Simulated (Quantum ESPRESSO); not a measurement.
Electronic-structure run of CeNiC$_{2}$ (part 1 of 2)

System: CeNiC$_{2}$ (Amm2, 4 atoms in the cell).
Method: Kohn-Sham DFT of a periodic cell, PBEsol, SSSP 1.3 efficiency PBE, spin-polarised (Quantum ESPRESSO 7.5).

The structure derives from a Materials Project entry.

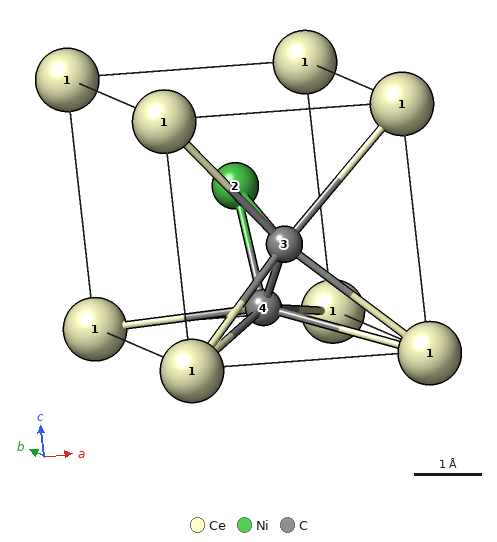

*The structure (ball-and-stick view of the cell of the calculation, seen slightly off an axis; atoms are numbered from 1 in the order of the input). An atom can appear more than once, as a periodic image.*

Results in brief:

```tsv
quantity	value
outcome	converged
space group (tolerance 0.01 Å)	Amm2 (38)
electrons treated	38
free energy	−11628.1370 eV
gap on the k-point mesh	none (metallic)
net moment of the cell	0.53 μB
integrated absolute moment	0.55 μB
pressure	−6.17 GPa
largest force (length of the vector)	0.468 eV/Å
hardware	2 threads of Intel Xeon (Granite Rapids), 32 GiB of memory available, shared host
wall time	4.6 min (CPU time 9.3 min)
peak memory	0.84 GiB
```

Remarks:

Further notes kept with the run: potentials made for another functional; eigenvalues not converged. Points of doubt noted for this run: potentials made for another functional. The cell is under a tension of 6.2 GPa at this level, so it is not at its volume of zero pressure.

Input:
```
&CONTROL
  calculation = 'scf'
  prefix = 'pwscf'
  outdir = './tmp'
  pseudo_dir = './pseudo'
  tprnfor = .true.
  tstress = .true.
  disk_io = 'low'
/
&SYSTEM
  ibrav = 0
  celldm(1) = 8
  nat = 4
  ntyp = 3
  ecutwfc = 55
  ecutrho = 440
  nbnd = 30
  input_dft = 'pbesol'
  occupations = 'smearing'
  smearing = 'fd'
  degauss = 0.00367493
  nspin = 2
  starting_magnetization(1) = 0.0833
  starting_magnetization(2) = 0.0556
  starting_magnetization(3) = 0
/
&ELECTRONS
  conv_thr = 8d-10
  electron_maxstep = 120
  mixing_beta = 0.3
/
ATOMIC_SPECIES
Ce   140.1160 Ce.paw.z_12.atompaw.wentzcovitch.v1.2.upf
Ni    58.6934 ni_pbe_v1.4.uspp.F.UPF
C     12.0110 C.pbe-n-kjpaw_psl.1.0.0.UPF
CELL_PARAMETERS alat
  0.9125175674629   0.0000000000000   0.0000000000000
  0.0000000000000   0.5325445622821   0.7155998890075
  0.0000000000000  -0.5325445622821   0.7155998890075
ATOMIC_POSITIONS crystal
Ce     0.0000000000    0.9933555900    0.9933555900
Ni     0.5000000000    0.5989025200    0.5989025200
C      0.5000000000    0.1370295300    0.4423123600
C      0.5000000000    0.4423123600    0.1370295300
K_POINTS automatic
7 7 7 0 0 0
```

File bands.in:
```
&CONTROL
  calculation = 'bands'
  prefix = 'pwscf'
  outdir = './tmp'
  pseudo_dir = './pseudo'
  disk_io = 'low'
  verbosity = 'high'
/
&SYSTEM
  ibrav = 0
  celldm(1) = 8
  nat = 4
  ntyp = 3
  ecutwfc = 55
  ecutrho = 440
  nbnd = 30
  input_dft = 'pbesol'
  occupations = 'smearing'
  smearing = 'fd'
  degauss = 0.00367493
  nspin = 2
  starting_magnetization(1) = 0.0833
  starting_magnetization(2) = 0.0556
  starting_magnetization(3) = 0
/
&ELECTRONS
  conv_thr = 1d-08
  electron_maxstep = 120
  mixing_beta = 0.3
  diago_full_acc = .true.
/
ATOMIC_SPECIES
Ce   140.1160 Ce.paw.z_12.atompaw.wentzcovitch.v1.2.upf
Ni    58.6934 ni_pbe_v1.4.uspp.F.UPF
C     12.0110 C.pbe-n-kjpaw_psl.1.0.0.UPF
CELL_PARAMETERS alat
  0.9125175674629   0.0000000000000   0.0000000000000
  0.0000000000000   0.5325445622821   0.7155998890075
  0.0000000000000  -0.5325445622821   0.7155998890075
ATOMIC_POSITIONS crystal
Ce     0.0000000000    0.9933555900    0.9933555900
Ni     0.5000000000    0.5989025200    0.5989025200
C      0.5000000000    0.1370295300    0.4423123600
C      0.5000000000    0.4423123600    0.1370295300
K_POINTS crystal
60
 0.0000000000  0.0000000000  0.0000000000 1
 0.0000000000  0.0647426458 -0.0647426458 1
 0.0000000000  0.1294852917 -0.1294852917 1
 0.0000000000  0.1942279375 -0.1942279375 1
 0.0000000000  0.2589705834 -0.2589705834 1
 0.0000000000  0.3237132292 -0.3237132292 1
 0.0000000000  0.3884558750 -0.3884558750 1
 0.0000000000  0.2589705834 -0.4256372500 1
 0.0000000000  0.1294852917 -0.4628186250 1
 0.0000000000  0.0000000000 -0.5000000000 1
-0.1250000000  0.0000000000 -0.5000000000 1
-0.2500000000  0.0000000000 -0.5000000000 1
-0.3750000000  0.0000000000 -0.5000000000 1
-0.5000000000  0.0000000000 -0.5000000000 1
-0.5000000000  0.1294852917 -0.4628186250 1
-0.5000000000  0.2589705834 -0.4256372500 1
-0.5000000000  0.3884558750 -0.3884558750 1
-0.5000000000  0.3329621786 -0.3329621786 1
-0.5000000000  0.2774684822 -0.2774684822 1
-0.5000000000  0.2219747857 -0.2219747857 1
-0.5000000000  0.1664810893 -0.1664810893 1
-0.5000000000  0.1109873929 -0.1109873929 1
-0.5000000000  0.0554936964 -0.0554936964 1
-0.5000000000  0.0000000000  0.0000000000 1
-0.4000000000  0.0000000000  0.0000000000 1
-0.3000000000  0.0000000000  0.0000000000 1
-0.2000000000  0.0000000000  0.0000000000 1
-0.1000000000  0.0000000000  0.0000000000 1
 0.0000000000  0.0000000000  0.0000000000 1
 0.0000000000 -0.0714285714 -0.0714285714 1
 0.0000000000 -0.1428571429 -0.1428571429 1
 0.0000000000 -0.2142857143 -0.2142857143 1
 0.0000000000 -0.2857142857 -0.2857142857 1
 0.0000000000 -0.3571428571 -0.3571428571 1
 0.0000000000 -0.4285714286 -0.4285714286 1
 0.0000000000 -0.5000000000 -0.5000000000 1
 0.0000000000 -0.3884558750 -0.6115441250 1
-0.0833333333 -0.3884558750 -0.6115441250 1
-0.1666666667 -0.3884558750 -0.6115441250 1
-0.2500000000 -0.3884558750 -0.6115441250 1
-0.3333333333 -0.3884558750 -0.6115441250 1
-0.4166666667 -0.3884558750 -0.6115441250 1
-0.5000000000 -0.3884558750 -0.6115441250 1
-0.5000000000 -0.4442279375 -0.5557720625 1
-0.5000000000 -0.5000000000 -0.5000000000 1
-0.4166666667 -0.5000000000 -0.5000000000 1
-0.3333333333 -0.5000000000 -0.5000000000 1
-0.2500000000 -0.5000000000 -0.5000000000 1
-0.1666666667 -0.5000000000 -0.5000000000 1
-0.0833333333 -0.5000000000 -0.5000000000 1
 0.0000000000 -0.5000000000 -0.5000000000 1
-0.5000000000  0.0000000000  0.0000000000 1
-0.5000000000 -0.0625000000 -0.0625000000 1
-0.5000000000 -0.1250000000 -0.1250000000 1
-0.5000000000 -0.1875000000 -0.1875000000 1
-0.5000000000 -0.2500000000 -0.2500000000 1
-0.5000000000 -0.3125000000 -0.3125000000 1
-0.5000000000 -0.3750000000 -0.3750000000 1
-0.5000000000 -0.4375000000 -0.4375000000 1
-0.5000000000 -0.5000000000 -0.5000000000 1
```

Command:
```bash
OMP_NUM_THREADS=1 mpirun -n 2 pw.x -nk 2 -in pw.in > pw.out
OMP_NUM_THREADS=1 mpirun -n 2 pw.x -nk 2 -in bands.in > bands.out
```

Log:
```
This program is part of the open-source Quantum ESPRESSO suite
     for quantum simulation of materials; please cite
         "P. Giannozzi et al., J. Phys.:Condens. Matter 21 395502 (2009);
         "P. Giannozzi et al., J. Phys.:Condens. Matter 29 465901 (2017);
         "P. Giannozzi et al., J. Chem. Phys. 152 154105 (2020);
          URL
     in publications or presentations arising from this work. More details at

     file Ce.paw.z_12.atompaw.wentzcovitch.v1.2.upf: wavefunction(s)  6S 0P 5D 0D 4F 0F renormalized
     file C.pbe-n-kjpaw_psl.1.0.0.UPF: wavefunction(s)  2S 2P renormalized

     IMPORTANT: XC functional enforced from input :
     Exchange-correlation= PBESOL
                           (   1   4  10   8   0   0   0)
     Any further DFT definition will be discarded
     Please, verify this is what you really want

     Message from routine setup:
     using ibrav=0 with symmetry is DISCOURAGED, use correct ibrav instead

     K-points division:     npool     =       2
     Subspace diagonalization in iterative solution of the eigenvalue problem:
     a serial algorithm will be used

     G-vector sticks info
     --------------------
     sticks:   dense  smooth     PW     G-vecs:    dense   smooth      PW
     Sum        1827     911    277                55587    19613    3267

     Using Slab Decomposition

     bravais-lattice index     =            0
     lattice parameter (alat)  =       8.0000  a.u.
     unit-cell volume          =     356.0963 (a.u.)^3
     number of atoms/cell      =            4
     number of atomic types    =            3
     number of electrons       =        38.00
     number of Kohn-Sham states=           30
     kinetic-energy cutoff     =      55.0000  Ry
     charge density cutoff     =     440.0000  Ry
     scf convergence threshold =      8.0E-10
     mixing beta               =       0.3000
     number of iterations used =            8  plain     mixing
     Exchange-correlation= PBESOL
                           (   1   4  10   8   0   0   0)

     celldm(1)=   8.000000  celldm(2)=   0.000000  celldm(3)=   0.000000
     celldm(4)=   0.000000  celldm(5)=   0.000000  celldm(6)=   0.000000

     crystal axes: (cart. coord. in units of alat)
               a(1) = (   0.912518   0.000000   0.000000 )
               a(2) = (   0.000000   0.532545   0.715600 )
               a(3) = (   0.000000  -0.532545   0.715600 )

     reciprocal axes: (cart. coord. in units 2 pi/alat)
               b(1) = (  1.095869  0.000000 -0.000000 )
               b(2) = ( -0.000000  0.938889  0.698714 )
               b(3) = (  0.000000 -0.938889  0.698714 )

     PseudoPot. # 1 for Ce read from file:
     Ce.paw.z_12.atompaw.wentzcovitch.v1.2.upf
     Pseudo is Projector augmented-wave + core cor, Zval = 12.0
     Generated using ATOMPAW code
     Shape of augmentation charge: BESSEL
     Using radial grid of 1102 points,  8 beta functions with:
                l(1) =   0
                l(2) =   0
                l(3) =   1
                l(4) =   1
                l(5) =   2
                l(6) =   2
                l(7) =   3
                l(8) =   3
     Q(r) pseudized with 0 coefficients

     PseudoPot. # 2 for Ni read from file:
     ni_pbe_v1.4.uspp.F.UPF
     Pseudo is Ultrasoft + core correction, Zval = 18.0
     Generated by new atomic code, or converted to UPF format
     Using radial grid of  865 points,  6 beta functions with:
                l(1) =   0
                l(2) =   0
                l(3) =   1
                l(4) =   1
                l(5) =   2
                l(6) =   2
     Q(r) pseudized with 10 coefficients,  rinner =    0.980   0.980   0.980
                                                       0.980   0.980

     PseudoPot. # 3 for C  read from file:
     C.pbe-n-kjpaw_psl.1.0.0.UPF
     Pseudo is Projector augmented-wave + core cor, Zval =  4.0
     Generated using "atomic" code by A. Dal Corso  v.5.1
     Shape of augmentation charge: PSQ
     Using radial grid of 1073 points,  4 beta functions with:
                l(1) =   0
                l(2) =   0
                l(3) =   1
                l(4) =   1
     Q(r) pseudized with 0 coefficients

     atomic species   valence    mass     pseudopotential
     Ce               12.00   140.11600     Ce( 1.00)
     Ni               18.00    58.69340     Ni( 1.00)
     C                 4.00    12.01100     C ( 1.00)

     Starting magnetic structure
     atomic species   magnetization
     Ce              0.083
     Ni              0.056
     C               0.000

      4 Sym. Ops. (no inversion) found

   Cartesian axes

     site n.     atom                  positions (alat units)
         1        Ce     tau(   1) = (   0.0000000   0.0000000   1.4216903  )
         2        Ni     tau(   2) = (   0.4562588   0.0000000   0.8571492  )
         3        C      tau(   3) = (   0.4562588  -0.1625767   0.4145770  )
         4        C      tau(   4) = (   0.4562588   0.1625767   0.4145770  )

     number of k points=    64  Fermi-Dirac smearing, width (Ry)=  0.0037
                       cart. coord. in units 2pi/alat
        k(    1) = (   0.0000000   0.0000000   0.0000000), wk =   0.0029155
        k(    2) = (   0.0000000  -0.1341269   0.0998164), wk =   0.0116618
        k(    3) = (   0.0000000  -0.2682539   0.1996327), wk =   0.0116618
        k(    4) = (   0.0000000  -0.4023808   0.2994491), wk =   0.0116618
        k(    5) = (   0.0000000   0.0000000   0.1996327), wk =   0.0058309
        k(    6) = (   0.0000000  -0.1341269   0.2994491), wk =   0.0116618
        k(    7) = (   0.0000000  -0.2682539   0.3992654), wk =   0.0116618
        k(    8) = (   0.0000000   0.5365078  -0.1996327), wk =   0.0116618
        k(    9) = (   0.0000000   0.4023808  -0.0998164), wk =   0.0116618
        k(   10) = (   0.0000000   0.2682539  -0.0000000), wk =   0.0058309
        k(   11) = (   0.0000000   0.0000000   0.3992654), wk =   0.0058309
        k(   12) = (   0.0000000  -0.1341269   0.4990818), wk =   0.0116618
        k(   13) = (   0.0000000   0.6706347  -0.0998164), wk =   0.0116618
        k(   14) = (   0.0000000   0.5365078   0.0000000), wk =   0.0058309
        k(   15) = (   0.0000000  -0.0000000   0.5988981), wk =   0.0058309
        k(   16) = (   0.0000000   0.8047616  -0.0000000), wk =   0.0058309
        k(   17) = (   0.1565528   0.0000000   0.0000000), wk =   0.0058309
        k(   18) = (   0.1565528  -0.1341269   0.0998164), wk =   0.0233236
        k(   19) = (   0.1565528  -0.2682539   0.1996327), wk =   0.0233236
        k(   20) = (   0.1565528  -0.4023808   0.2994491), wk =   0.0233236
        k(   21) = (   0.1565528   0.0000000   0.1996327), wk =   0.0116618
        k(   22) = (   0.1565528  -0.1341269   0.2994491), wk =   0.0233236
        k(   23) = (   0.1565528  -0.2682539   0.3992654), wk =   0.0233236
        k(   24) = (   0.1565528   0.5365078  -0.1996327), wk =   0.0233236
        k(   25) = (   0.1565528   0.4023808  -0.0998164), wk =   0.0233236
        k(   26) = (   0.1565528   0.2682539  -0.0000000), wk =   0.0116618
        k(   27) = (   0.1565528   0.0000000   0.3992654), wk =   0.0116618
        k(   28) = (   0.1565528  -0.1341269   0.4990818), wk =   0.0233236
        k(   29) = (   0.1565528   0.6706347  -0.0998164), wk =   0.0233236
        k(   30) = (   0.1565528   0.5365078   0.0000000), wk =   0.0116618
        k(   31) = (   0.1565528  -0.0000000   0.5988981), wk =   0.0116618
        k(   32) = (   0.1565528   0.8047616  -0.0000000), wk =   0.0116618
        k(   33) = (   0.3131055   0.0000000   0.0000000), wk =   0.0058309
        k(   34) = (   0.3131055  -0.1341269   0.0998164), wk =   0.0233236
        k(   35) = (   0.3131055  -0.2682539   0.1996327), wk =   0.0233236
        k(   36) = (   0.3131055  -0.4023808   0.2994491), wk =   0.0233236
        k(   37) = (   0.3131055   0.0000000   0.1996327), wk =   0.0116618
        k(   38) = (   0.3131055  -0.1341269   0.2994491), wk =   0.0233236
        k(   39) = (   0.3131055  -0.2682539   0.3992654), wk =   0.0233236
        k(   40) = (   0.3131055   0.5365078  -0.1996327), wk =   0.0233236
        k(   41) = (   0.3131055   0.4023808  -0.0998164), wk =   0.0233236
        k(   42) = (   0.3131055   0.2682539  -0.0000000), wk =   0.0116618
        k(   43) = (   0.3131055   0.0000000   0.3992654), wk =   0.0116618
        k(   44) = (   0.3131055  -0.1341269   0.4990818), wk =   0.0233236
        k(   45) = (   0.3131055   0.6706347  -0.0998164), wk =   0.0233236
        k(   46) = (   0.3131055   0.5365078   0.0000000), wk =   0.0116618
        k(   47) = (   0.3131055  -0.0000000   0.5988981), wk =   0.0116618
        k(   48) = (   0.3131055   0.8047616  -0.0000000), wk =   0.0116618
        k(   49) = (   0.4696583   0.0000000   0.0000000), wk =   0.0058309
        k(   50) = (   0.4696583  -0.1341269   0.0998164), wk =   0.0233236
        k(   51) = (   0.4696583  -0.2682539   0.1996327), wk =   0.0233236
        k(   52) = (   0.4696583  -0.4023808   0.2994491), wk =   0.0233236
        k(   53) = (   0.4696583   0.0000000   0.1996327), wk =   0.0116618
        k(   54) = (   0.4696583  -0.1341269   0.2994491), wk =   0.0233236
        k(   55) = (   0.4696583  -0.2682539   0.3992654), wk =   0.0233236
        k(   56) = (   0.4696583   0.5365078  -0.1996327), wk =   0.0233236
        k(   57) = (   0.4696583   0.4023808  -0.0998164), wk =   0.0233236
        k(   58) = (   0.4696583   0.2682539  -0.0000000), wk =   0.0116618
        k(   59) = (   0.4696583   0.0000000   0.3992654), wk =   0.0116618
        k(   60) = (   0.4696583  -0.1341269   0.4990818), wk =   0.0233236
        k(   61) = (   0.4696583   0.6706347  -0.0998164), wk =   0.0233236
        k(   62) = (   0.4696583   0.5365078   0.0000000), wk =   0.0116618
        k(   63) = (   0.4696583  -0.0000000   0.5988981), wk =   0.0116618
        k(   64) = (   0.4696583   0.8047616  -0.0000000), wk =   0.0116618

     Dense  grid:    55587 G-vectors     FFT dimensions: (  50,  48,  48)

     Smooth grid:    19613 G-vectors     FFT dimensions: (  36,  36,  36)

     Check: negative core charge=   -0.000005
     Generating pointlists ...
     new r_m :   0.2656 (alat units)  2.1245 (a.u.) for type    1
     new r_m :   0.1897 (alat units)  1.5174 (a.u.) for type    2
     new r_m :   0.1341 (alat units)  1.0730 (a.u.) for type    3

     Initial potential from superposition of free atoms

     starting charge      35.9929, renormalised to      38.0000
     Starting wfcs are   53 randomized atomic wfcs
     Checking if some PAW data can be deallocated...

     Self-consistent Calculation

     iteration #  1     ecut=    55.00 Ry     beta= 0.30
     Davidson diagonalization with overlap
     ethr =  1.00E-02,  avg # of iterations =  4.0

     total energy              =    -828.68607015 Ry
     estimated scf accuracy    <      56.89728916 Ry

     total magnetization       =    -0.70 Bohr mag/cell
     absolute magnetization    =     1.22 Bohr mag/cell

     iteration #  2     ecut=    55.00 Ry     beta= 0.30
     Davidson diagonalization with overlap
     ethr =  1.00E-02,  avg # of iterations =  5.4

     total energy              =    -855.09354262 Ry
     estimated scf accuracy    <      35.88598225 Ry

     total magnetization       =     0.02 Bohr mag/cell
     absolute magnetization    =     0.22 Bohr mag/cell

     iteration #  3     ecut=    55.00 Ry     beta= 0.30
     Davidson diagonalization with overlap
     ethr =  1.00E-02,  avg # of iterations =  2.1

     total energy              =    -853.53815045 Ry
     estimated scf accuracy    <      12.30699787 Ry

     total magnetization       =     0.06 Bohr mag/cell
     absolute magnetization    =     0.27 Bohr mag/cell

     iteration #  4     ecut=    55.00 Ry     beta= 0.30
     Davidson diagonalization with overlap
     ethr =  1.00E-02,  avg # of iterations =  4.5

     total energy              =    -854.27334057 Ry
     estimated scf accuracy    <       2.63815621 Ry

     total magnetization       =     0.06 Bohr mag/cell
     absolute magnetization    =     0.33 Bohr mag/cell

     iteration #  5     ecut=    55.00 Ry     beta= 0.30
     Davidson diagonalization with overlap
     ethr =  6.94E-03,  avg # of iterations =  1.1

     total energy              =    -853.88793275 Ry
     estimated scf accuracy    <       2.72680734 Ry

     total magnetization       =     0.06 Bohr mag/cell
     absolute magnetization    =     0.34 Bohr mag/cell

     iteration #  6     ecut=    55.00 Ry     beta= 0.30
     Davidson diagonalization with overlap
     ethr =  6.94E-03,  avg # of iterations =  5.4

     total energy              =    -853.40963461 Ry
     estimated scf accuracy    <      94.96003573 Ry

     total magnetization       =     0.18 Bohr mag/cell
     absolute magnetization    =     0.39 Bohr mag/cell

     iteration #  7     ecut=    55.00 Ry     beta= 0.30
     Davidson diagonalization with overlap
     ethr =  6.94E-03,  avg # of iterations =  1.2

     total energy              =    -854.78394433 Ry
     estimated scf accuracy    <       4.22216639 Ry

     total magnetization       =    -0.02 Bohr mag/cell
     absolute magnetization    =     0.70 Bohr mag/cell

     iteration #  8     ecut=    55.00 Ry     beta= 0.30
     Davidson diagonalization with overlap
     ethr =  6.94E-03,  avg # of iterations =  1.0

     total energy              =    -854.54215060 Ry
     estimated scf accuracy    <       5.10607213 Ry
```
